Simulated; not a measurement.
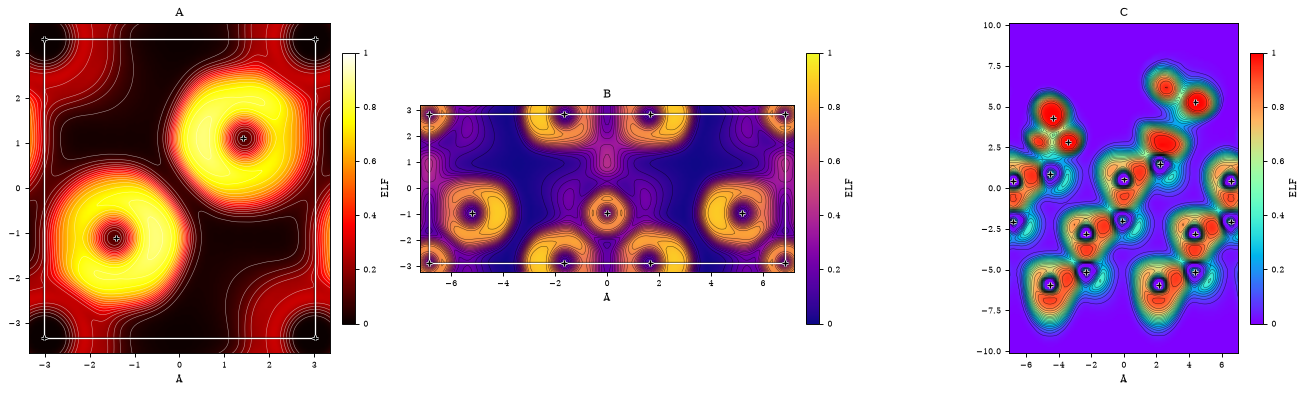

The ELF of 3 systems, each on a plane through atoms (crosses mark nuclei in the plane).

Level of theory: DFT PBE+D3(BJ), scalar-relativistic, plane waves, PAW.

System 1: MoSe2, the (110) plane of the conventional cell. Space group P6₃/mmc; changed on purpose from its base cell (volume × 1.10, shape and atoms relaxed); computed pressure about −2 GPa in this cell; computed without spin polarisation.

```
Mo Se
1.0
     3.30984    0.00000    0.00000
    -1.65492    2.86641    0.00000
     0.00000    0.00000   13.72167
Mo Se
2 4
Direct
  0.33333 0.66667 0.25000
  0.66667 0.33333 0.75000
  0.33333 0.66667 0.62831
  0.66667 0.33333 0.12831
  0.33333 0.66667 0.87169
  0.66667 0.33333 0.37169
```

System 2: SnSe2, the (110) plane of the conventional cell. Space group P-3m1.

```xyz
3
Lattice="3.8390 0.0000 0.0000 -1.9195 3.3247 0.0000 0.0000 0.0000 6.0116" Properties=species:S:1:pos:R:3 pbc="T T T"
Sn    0.0000    0.0000    0.0000
Se    0.0000    2.2165    1.5940
Se    1.9195    1.1082    4.4176
```

System 3: Al13P12H7C2 (slab), the (110) plane of the calculation cell, a cut from vacuum to vacuum. Relaxed with some atoms or directions held in place (force components of up to 0.8 eV/Å remain).

> Match each panel to its system.

Panel A is system 2, SnSe2: the plane holds Sn and Se. Sn–Se (2.73 Å): the ELF is about 0.60 at the midpoint. Panel B is system 1, MoSe2: the plane holds Mo and Se. Mo–Se (2.54 Å): the ELF is about 0.50 at the midpoint. Panel C is system 3, Al13P12H7C2: the plane holds P, Al and H.

Wall times: PBE+D3(BJ) cell relaxation (3 atoms), 3.5 s on 4 threads of Intel Xeon 6975P-C (Granite Rapids); PBE+D3(BJ) fixed-volume relaxation (6 atoms), 99 s on one thread of Intel Xeon Platinum 8259CL (Skylake/Cascade Lake); PBE+D3(BJ) relaxation (34 atoms), 38 min on 2 threads of Arm Neoverse V2. Each time covers all that its run computed. The hosts were shared, and the program was a development build.
